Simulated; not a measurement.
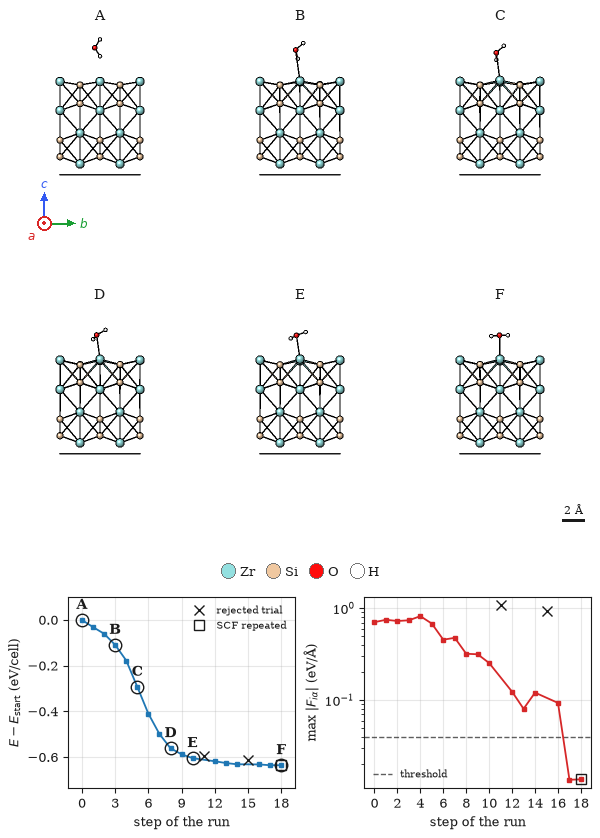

Frames of a constrained relaxation of a slab of composition Zr₁₆Si₁₆H₂O (cut from the Cmcm phase), marked on the history of the run. The picture is a ball-and-stick view of the cell of the calculation, outlined in the plane, without the vacuum (origin shifted), seen along the a axis.

Case: 1 H2O a cell, upright, over a hollow Si-Si site. The slab is the (0 1 0) face of ZrSi with H2O on it. 16 atoms are held fixed.

Theory: DFT PBE+D3(BJ), scalar-relativistic, plane waves, PAW. Settings: plane-wave cutoff 420 eV; k-point mesh 3 × 3 × 1; occupations gaussian; smearing width 0.1 eV; no spin polarisation; dipole correction; atoms relaxed in a fixed cell; force threshold 0.04 eV/Å; at most 100 steps.

What happens along the run?

Answer. After 15 accepted moves (18 points after the start) the energy has fallen by 0.635 eV per cell of the calculation. The largest force component goes from 0.71 to 0.014 eV/Å. The line search rejected the trial steps at points 11, 15 of the run, counted from 0. 1 step only repeated the SCF at the same geometry. The largest move is that of an H atom, 1.81 Å at 30° to the normal (−c side). Largest moves by element: H 1.81 Å, O 1.16 Å, Zr 0.12 Å, Si 0.08 Å. The lattice vectors keep their values. Some distances before and after: O–Zr 3.518 → 2.371 Å, Zr–Zr 3.275 → 3.380 Å, Si–Zr 2.775 → 2.852 Å, Si–Zr 3.014 → 2.951 Å. New bonds form, among them: O–Zr (3.52 → 2.37 Å). From step 0 to 3: an H atom moves most (0.55 Å), energy −0.109 eV per cell of the calculation. From step 3 to 5: the O atom moves most (0.39 Å), energy −0.183 eV per cell of the calculation. From step 5 to 8: an H atom moves most (0.58 Å), energy −0.268 eV per cell of the calculation. From step 8 to 10: an H atom moves most (0.26 Å), energy −43.4 meV per cell of the calculation. From step 10 to 18: an H atom moves most (0.46 Å), energy −30.9 meV per cell of the calculation.

Limits of the set-up: the periodic images lie only 7.4 Å apart, so the values are limited by the cell's size.

The PBE+D3(BJ) relaxation behind this (35 atoms in its input) needed 12 min of wall time on 4 threads of Intel Xeon Platinum 8488C (Sapphire Rapids), with a peak memory of 4.8 GiB. Launch command: `dft run input.yaml --threads 4 --pin off --max-ram 10240MiB --backend cpu --events-out ev --progress --plain --runs-dir out`. The host was shared, so the time is rough. The program was a development build.
